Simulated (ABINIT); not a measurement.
# Bethe–Salpeter calculation of Se (part 2 of 2)

Se (3 atoms in the cell); Kohn-Sham DFT of a periodic cell, PBE, PseudoDojo NC SR PBE v0.4.1 standard, BSE, no spin polarisation (ABINIT 10.8.3); cutoff 1088.46 eV, 4×4×4 k-mesh, fixed occupations. The structure derives from an entry of the Crystallography Open Database.

Geometry of the input (Å; fractional positions):
```
4.3662  0.0000  0.0000
-2.1831  3.7812  0.0000
0.0000  0.0000  4.9536
Se 0.7746  0.7746  0.0000
Se -0.0000  0.2254  0.6667
Se 0.2254  0.0000  0.3333
```

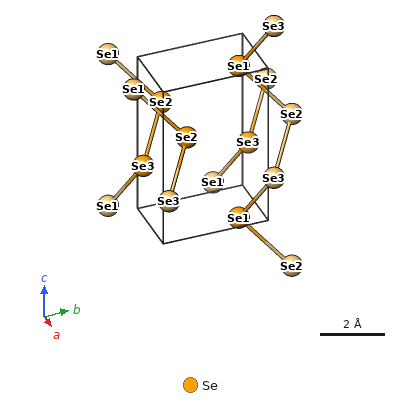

Fig. 1: The input geometry (ball-and-stick view of the cell of the calculation, seen slightly off an axis; neighbours outside the cell are drawn fainter; atoms are numbered from 1 in the order of the input). An atom can appear more than once, as a periodic image.

Output, continued
```
 cartesian forces (hartree/bohr) at end:
    1     -0.00412805608283    -0.00715000287182     0.00000000000000
    2     -0.00412805608283     0.00715000287182    -0.00000000000000
    3      0.00825611216565     0.00000000000000     0.00000000000000
 frms,max,avg= 4.7666686E-03 8.2561122E-03   0.000E+00  0.000E+00  0.000E+00 h/b

 cartesian forces (eV/Angstrom) at end:
    1     -0.21227317858113    -0.36766793038006     0.00000000000000
    2     -0.21227317858113     0.36766793038006    -0.00000000000000
    3      0.42454635716227     0.00000000000000     0.00000000000000
 frms,max,avg= 2.4511195E-01 4.2454636E-01   0.000E+00  0.000E+00  0.000E+00 e/A
 length scales=  8.250922205300  8.250922205300  9.360947330900 bohr
              =  4.366199997016  4.366199997016  4.953599996615 angstroms
 Fermi (or HOMO) energy (hartree) =   0.11134   Average Vxc (hartree)=  -0.34861
 Eigenvalues (hartree) for nkpt=  13  k points:
 kpt#   1, nband= 24, wtk=  0.01563, kpt=  0.0000  0.0000  0.0000 (reduced coord)
  -1.66614   -1.66614   -1.66484   -1.66462   -1.66462   -1.66275   -1.65623   -1.65603
  -1.65603   -1.65379   -1.65379   -1.65366   -1.65225   -1.65125   -1.65125   -0.47157
  -0.32031   -0.32031   -0.03009   -0.03009   -0.02724    0.03597    0.03597    0.09595
 prteigrs : prtvol=0 or 1, do not print more k-points.

--- !EnergyTerms
iteration_state     : {dtset: 1, }
comment             : Components of total free energy in Hartree
kinetic             :  2.35249898753556E+02
hartree             :  1.14744919188364E+02
xc                  : -7.25778137874059E+01
Ewald energy        : -1.83069491904907E+02
psp_core            :  7.70582829371782E+00
local_psp           : -3.06373306323485E+02
non_local_psp       : -1.59385938455621E+02
total_energy        : -3.63705904235781E+02
total_energy_eV     : -9.89694184010361E+03
band_energy         : -5.19452652371642E+01
...

 Cartesian components of stress tensor (hartree/bohr^3)
  sigma(1 1)= -6.58351595E-05  sigma(3 2)=  0.00000000E+00
  sigma(2 2)= -6.58351600E-05  sigma(3 1)=  0.00000000E+00
  sigma(3 3)= -1.33013407E-04  sigma(2 1)=  0.00000000E+00

-Cartesian components of stress tensor (GPa)         [Pressure=  2.5958E+00 GPa]
- sigma(1 1)= -1.93693727E+00  sigma(3 2)=  0.00000000E+00
- sigma(2 2)= -1.93693728E+00  sigma(3 1)=  0.00000000E+00
- sigma(3 3)= -3.91338955E+00  sigma(2 1)=  0.00000000E+00

================================================================================
== DATASET  2 ==================================================================

--- !DatasetInfo
iteration_state: {dtset: 2, }
dimensions: {natom: 3, nkpt: 64, mband: 32, nsppol: 1, nspinor: 1, nspden: 1, mpw: 6687, }
cutoff_energies: {ecut:  40.0, pawecutdg:  -1.0, }
electrons: {nelect:   4.80000000E+01, charge:   0.00000000E+00, occopt:   1.00000000E+00, tsmear:   1.00000000E-02, }
meta: {optdriver: 0, ionmov: 0, optcell: 0, iscf: -2, paral_kgb: 0, }
...

 mkfilename : getden/=0, take file _DEN from output of DATASET   1.

 Exchange-correlation functional for the present dataset will be:
  GGA: Perdew-Burke-Ernzerhof functional - ixc=11
  J.P.Perdew, K.Burke, M.Ernzerhof, PRL 77, 3865 (1996)

 Real(R)+Recip(G) space primitive vectors, cartesian coordinates (Bohr,Bohr^-1):
 R(1)=  8.2509222  0.0000000  0.0000000  G(1)=  0.1211986  0.0699740  0.0000000
 R(2)= -4.1254611  7.1455082  0.0000000  G(2)=  0.0000000  0.1399481  0.0000000
 R(3)=  0.0000000  0.0000000  9.3609473  G(3)=  0.0000000  0.0000000  0.1068268
 Unit cell volume ucvol=  5.5189368E+02 bohr^3
 Angles (23,13,12)=  9.00000000E+01  9.00000000E+01  1.20000000E+02 degrees

 getcut: wavevector=  0.0000  0.0000  0.0000  ngfft=  48  48  54
         ecut(hartree)=     40.000   => boxcut(ratio)=   2.02618
--------------------------------------------------------------------------------

================================================================================
 Non-SCF case, kpt    1 (  0.02750  0.05250  0.07750), residuals and eigenvalues=
  4.41E-13  7.59E-13  6.14E-13  4.65E-13  4.39E-13  7.93E-13  4.33E-13  3.64E-13
  2.14E-13  8.06E-13  2.75E-13  3.32E-13  7.07E-13  4.00E-13  5.38E-13  3.76E-13
  5.57E-13  4.07E-13  1.71E-13  8.93E-13  6.11E-13  8.71E-13  4.63E-13  6.59E-13
  3.71E-13  3.08E-13  4.88E-13  5.47E-13  1.15E-12  1.59E-12  4.82E-08  3.10E-07
 -1.6663E+00 -1.6659E+00 -1.6648E+00 -1.6647E+00 -1.6645E+00 -1.6628E+00
 -1.6562E+00 -1.6561E+00 -1.6560E+00 -1.6538E+00 -1.6538E+00 -1.6537E+00
 -1.6522E+00 -1.6513E+00 -1.6512E+00 -4.6980E-01 -3.3933E-01 -3.0215E-01
 -4.0025E-02 -3.4483E-02 -2.0320E-02  3.6127E-02  4.2639E-02  9.2963E-02
  1.7580E-01  1.7799E-01  1.8992E-01  3.4146E-01  3.4907E-01  3.6393E-01
  4.0693E-01  4.1729E-01
 prteigrs : prtvol=0 or 1, do not print more k-points.

--- !ResultsGS
iteration_state: {dtset: 2, }
comment   : Summary of ground state results
lattice_vectors:
- [  8.2509222,   0.0000000,   0.0000000, ]
- [ -4.1254611,   7.1455082,   0.0000000, ]
- [  0.0000000,   0.0000000,   9.3609473, ]
lattice_lengths: [   8.25092,    8.25092,    9.36095, ]
lattice_angles: [ 90.000,  90.000, 120.000, ] # degrees, (23, 13, 12)
lattice_volume:   5.5189368E+02
convergence: {deltae:  0.000E+00, res2:  0.000E+00, residm:  9.980E-13, diffor:  0.000E+00, }
etotal    :  -3.63705904E+02
entropy   :   0.00000000E+00
fermie    :   1.11342073E-01
cartesian_stress_tensor: null
pressure_GPa: null
xred      :
- [  7.7460E-01,   7.7460E-01,   0.0000E+00, Se]
- [ -5.1221E-18,   2.2540E-01,   6.6667E-01, Se]
- [  2.2540E-01,   0.0000E+00,   3.3333E-01, Se]
cartesian_forces: null
force_length_stats: {min: null, max: null, mean: null, }
...

 Integrated electronic density in atomic spheres:
 ------------------------------------------------
 Atom  Sphere_radius  Integrated_density
    1        2.00000         13.17896296
    2        2.00000         13.17896296
    3        2.00000         13.17896296
================================================================================

 ----iterations are completed or convergence reached----

 Mean square residual over all n,k,spin=   47.494E-14; max=  99.804E-14
 reduced coordinates (array xred) for    3 atoms
       0.774600000000      0.774600000000      0.000000000000
      -0.000000000000      0.225400000000      0.666666666667
       0.225400000000      0.000000000000      0.333333333333

 cartesian coordinates (angstrom) at end:
    1      1.69102925884437     2.92894859345663     0.00000000000000
    2     -0.49207073966373     0.85229152203089     3.30239999774331
    3      0.98414147932745     0.00000000000000     1.65119999887165
 length scales=  8.250922205300  8.250922205300  9.360947330900 bohr
              =  4.366199997016  4.366199997016  4.953599996615 angstroms
 Eigenvalues (hartree) for nkpt=  64  k points:
 kpt#   1, nband= 32, wtk=  0.01563, kpt=  0.0275  0.0525  0.0775 (reduced coord)
  -1.66633   -1.66595   -1.66485   -1.66469   -1.66453   -1.66277   -1.65623   -1.65606
  -1.65601   -1.65381   -1.65377   -1.65366   -1.65224   -1.65133   -1.65119   -0.46980
  -0.33933   -0.30215   -0.04002   -0.03448   -0.02032    0.03613    0.04264    0.09296
   0.17580    0.17799    0.18992    0.34146    0.34907    0.36393    0.40693    0.41729
 prteigrs : prtvol=0 or 1, do not print more k-points.

================================================================================
== DATASET  3 ==================================================================

--- !DatasetInfo
iteration_state: {dtset: 3, }
dimensions: {natom: 3, nkpt: 64, mband: 26, nsppol: 1, nspinor: 1, nspden: 1, mpw: 3309, }
cutoff_energies: {ecut:  25.0, pawecutdg:  -1.0, }
electrons: {nelect:   4.80000000E+01, charge:   0.00000000E+00, occopt:   1.00000000E+00, tsmear:   1.00000000E-02, }
meta: {optdriver: 99, bs_calctype: 1, bs_algorithm: 1, }
...

 mkfilename : getwfk/=0, take file _WFK from output of DATASET   2.

 mkfilename : getden/=0, take file _DEN from output of DATASET   1.

 Exchange-correlation functional for the present dataset will be:
  GGA: Perdew-Burke-Ernzerhof functional - ixc=11
  J.P.Perdew, K.Burke, M.Ernzerhof, PRL 77, 3865 (1996)

 Exciton: Calculation of dielectric properties by solving the Bethe-Salpeter equation
 in frequency domain and reciprocal space on a transitions basis set.
 Based on a program developed by L. Reining, V. Olevano, F. Sottile,
 S. Albrecht, and G. Onida. Incorporated in ABINIT by M. Giantomassi.

 Real(R)+Recip(G) space primitive vectors, cartesian coordinates (Bohr,Bohr^-1):
 R(1)=  8.2509222  0.0000000  0.0000000  G(1)=  0.1211986  0.0699740  0.0000000
 R(2)= -4.1254611  7.1455082  0.0000000  G(2)=  0.0000000  0.1399481  0.0000000
 R(3)=  0.0000000  0.0000000  9.3609473  G(3)=  0.0000000  0.0000000  0.1068268
 Unit cell volume ucvol=  5.5189368E+02 bohr^3
 Angles (23,13,12)=  9.00000000E+01  9.00000000E+01  1.20000000E+02 degrees

--- Pseudopotential description ------------------------------------------------
- pspini: atom type   1  psp file is ./Se.upf
  34.00000  16.00000  171031                  znucl, zion, pspdat
12 -101130 2 -1 1214                          pspcod,pspxc,lmax,lloc,mmax
     nproj     2     2     2

--------------------------------------------------------------------------------

 ==== K-mesh for the wavefunctions ====
 Number of points in the irreducible wedge :    64
 Reduced coordinates and weights :

     1)     2.75000000E-02  5.25000000E-02  7.75000000E-02       0.01563
     2)     2.77500000E-01  5.25000000E-02  7.75000000E-02       0.01563
     3)    -4.72500000E-01  5.25000000E-02  7.75000000E-02       0.01563
     4)    -2.22500000E-01  5.25000000E-02  7.75000000E-02       0.01563
   [... 60 further points ...]

 Together with  6 symmetry operations and time-reversal symmetry
 yields    64 points in the full Brillouin Zone.

 ==== Q-mesh for the screening function ====
 Number of points in the irreducible wedge :    13
 Reduced coordinates and weights :

     1)     0.00000000E+00  0.00000000E+00  0.00000000E+00       0.01563
     2)     2.50000000E-01  0.00000000E+00  0.00000000E+00       0.09375
     3)     5.00000000E-01  0.00000000E+00  0.00000000E+00       0.04688
     4)     2.50000000E-01  2.50000000E-01  0.00000000E+00       0.09375
   [... 9 further points ...]

 Together with  6 symmetry operations and time-reversal symmetry
 yields    64 points in the full Brillouin Zone.

 vcoul_init : cutoff-mode = AUXILIARY_FUNCTION
 q-points for optical limit:   1
     1)      0.000010    0.000020    0.000030
 setmesh: FFT mesh size selected  =    24x   24x   30
          total number of points  =        17280

 ==== Fundamental parameters for the solution of the Bethe-Salpeter equation: ====
 Algorithm: Direct diagonalization.
 Dimension of the v, W matrices,  npweps  = 145
 Cutoff for the wavefunctions,    npwwfn  = 3297
 Number of k-points in the IBZ,   nkibz   = 64
 Highest empty band included,     nband   = 26
 === Spin UP ===
 Number of resonant transitions          384
 Lowest occupied state                   22
 Highest occupied state                  24
 Lowest unoccupied state                 25
 Highest unoccupied state                26
 Minimum frequency [eV]           Emin    =   0.00
 Maximum frequency [eV]           Emax    =  11.00
 Frequency step [eV]              dE      =   0.05
 Lorentzian broadening [eV]       eta     =   0.15
 RPA L0 with KS energies and KS wavefunctions
 Scissors operator energy [eV] =          0.80
 Local fields effects (v term) included
 Excitonic effects (W term) included
 Full W_GG' included
 W is approximated with the model dielectric function
 Resonant-only calculation (Hermitian case)

 Calculating epsilon_Macro(q-->0,w), along the following directions:
 q = (  1.137243  0.000000  0.000000) [r.l.u.]
 q = (  0.000000  1.137243  0.000000) [r.l.u.]
 q = (  0.000000  0.000000  1.489841) [r.l.u.]
 q = (  1.313175 -0.656588  0.000000) [r.l.u.]
 q = (  0.000000  1.137243  0.000000) [r.l.u.]
 q = (  0.000000  0.000000  1.489841) [r.l.u.]
 Number of electrons calculated from density =   47.9468; Expected =   48.0000
 average of density, n =  0.086877
 r_s =    1.4007
 omega_plasma =   28.4320 [eV]

 Direct diagonalization of the resonant excitonic Hamiltonian, Matrix size= 384
 Excitonic eigenvalues in eV up to n=   32
   2.08835   2.14966   2.19776   2.22939   2.34232   2.35340   2.41541   2.49217
   2.54186   2.55191   2.58461   2.60410   2.61613   2.63312   2.73069   2.77597
   2.79291   2.79805   2.82071   2.83031   2.84448   2.86377   2.86950   2.87401
   2.88009   2.89584   2.92275   2.92487   2.92779   2.93931   2.98800   3.00063

 First excitonic eigenvalue=    2.09 [eV]
 Last  excitonic eigenvalue=    6.54 [eV]

 GW  direct gap       2.29  0.00 [eV]
 EXC direct gap       2.09  0.00 [eV]
 EXC binding energy   0.20  0.00 [eV]

 Excitonic eigenvalues up to the GW energy gap [eV]
  1 (  2.09  0.00)
  2 (  2.15  0.00)
  3 (  2.20  0.00)
  4 (  2.23  0.00)

 Macroscopic dielectric function:
 omega [eV] <KS_RPA_nlf>  <GW_RPA_nlf>  <BSE>
   0.0000   8.4350   0.0000   6.6887   0.0000   7.1442  -0.0000
   0.0500   8.4381   0.0190   6.6899   0.0076   7.1458   0.0097
   0.1000   8.4474   0.0381   6.6937   0.0151   7.1506   0.0195
   0.1500   8.4630   0.0575   6.6999   0.0228   7.1586   0.0293
   0.2000   8.4849   0.0773   6.7087   0.0305   7.1699   0.0392
   0.2500   8.5134   0.0976   6.7200   0.0383   7.1845   0.0493
   0.3000   8.5486   0.1187   6.7340   0.0462   7.2024   0.0596
   0.3500   8.5908   0.1408   6.7506   0.0543   7.2237   0.0701
   0.4000   8.6402   0.1639   6.7698   0.0626   7.2486   0.0810
   0.4500   8.6974   0.1885   6.7919   0.0710   7.2771   0.0921

 Writing KS-RPA macroscopic dielectric function without local fields to file: runo_DS3_RPA_NLF_MDF
 Writing GW-RPA macroscopic dielectric function without local fields to file: runo_DS3_GW_NLF_MDF
 Writing EXC Macroscopic dielectric function to file: runo_DS3_EXC_MDF

== END DATASET(S) ==============================================================
================================================================================

 -outvars: echo values of variables after computation  --------
            acell      8.2509222053E+00  8.2509222053E+00  9.3609473309E+00 Bohr
           etotal1    -3.6370590424E+02
           etotal3     0.0000000000E+00
            fcart1    -4.1280560828E-03 -7.1500028718E-03  6.1364620549E-28
                      -4.1280560828E-03  7.1500028718E-03 -1.2272924110E-27
                       8.2561121657E-03  4.4734091285E-20  6.1364620549E-28
            fcart3     0.0000000000E+00  0.0000000000E+00  0.0000000000E+00
                       0.0000000000E+00  0.0000000000E+00  0.0000000000E+00
                       0.0000000000E+00  0.0000000000E+00  0.0000000000E+00
            rprim      1.0000000000E+00  0.0000000000E+00  0.0000000000E+00
                      -5.0000000000E-01  8.6602540380E-01  0.0000000000E+00
                       0.0000000000E+00  0.0000000000E+00  1.0000000000E+00
           strten1    -6.5835159531E-05 -6.5835160030E-05 -1.3301340713E-04
                       0.0000000000E+00  0.0000000000E+00  0.0000000000E+00
           strten3     0.0000000000E+00  0.0000000000E+00  0.0000000000E+00
                       0.0000000000E+00  0.0000000000E+00  0.0000000000E+00
           xangst      1.6910292588E+00  2.9289485935E+00  0.0000000000E+00
                      -4.9207073966E-01  8.5229152203E-01  3.3023999977E+00
                       9.8414147933E-01  0.0000000000E+00  1.6511999989E+00
             xred      7.7460000000E-01  7.7460000000E-01  0.0000000000E+00
                      -5.1220942088E-18  2.2540000000E-01  6.6666666667E-01
                       2.2540000000E-01  0.0000000000E+00  3.3333333333E-01
 Calculation completed.
```

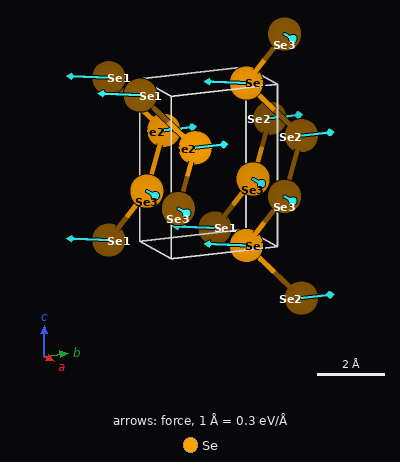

Fig. 2: Forces on the atoms as teal arrows (ball-and-stick view of the cell of the calculation, seen slightly off an axis; neighbours outside the cell are drawn fainter; atoms are numbered from 1 in the order of the input). The largest act on all 3 Se atoms (0.42 eV/Å). The geometry is not a stationary point of this energy.

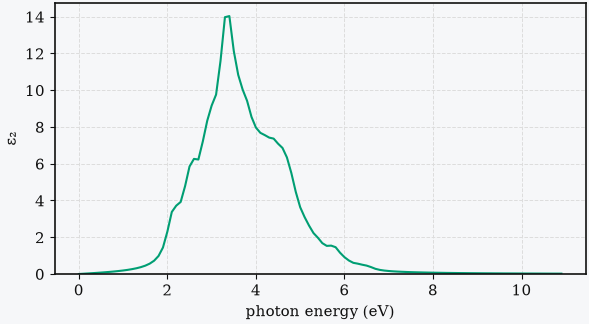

Fig. 3: Imaginary part of the dielectric function (first component that the program prints). The highest peak, 14.0, lies at 3.40 eV.

Results in brief

```json
{"quantity": "outcome", "value": "converged"}
{"quantity": "space group (tolerance 0.01 Å)", "value": "P3₁21 (152)"}
{"quantity": "electrons treated", "value": "48"}
{"quantity": "free energy", "value": "−9896.9418 eV"}
{"quantity": "Fermi energy", "value": "3.030 eV"}
{"quantity": "pressure", "value": "2.60 GPa"}
{"quantity": "largest force (length of the vector)", "value": "0.425 eV/Å"}
{"quantity": "hardware", "value": "4 threads of Intel Xeon (Granite Rapids), 16 GiB of memory available, shared host"}
```

Further notes kept with the run: Slow version without MPI-IO support. Processors send data to master; Wrong value for nkref: nkref= 64 nkbz= 768 nkbzmx =768; Hacking the rottb tables!. Points of doubt noted for this run: k mesh coarse for spectra.
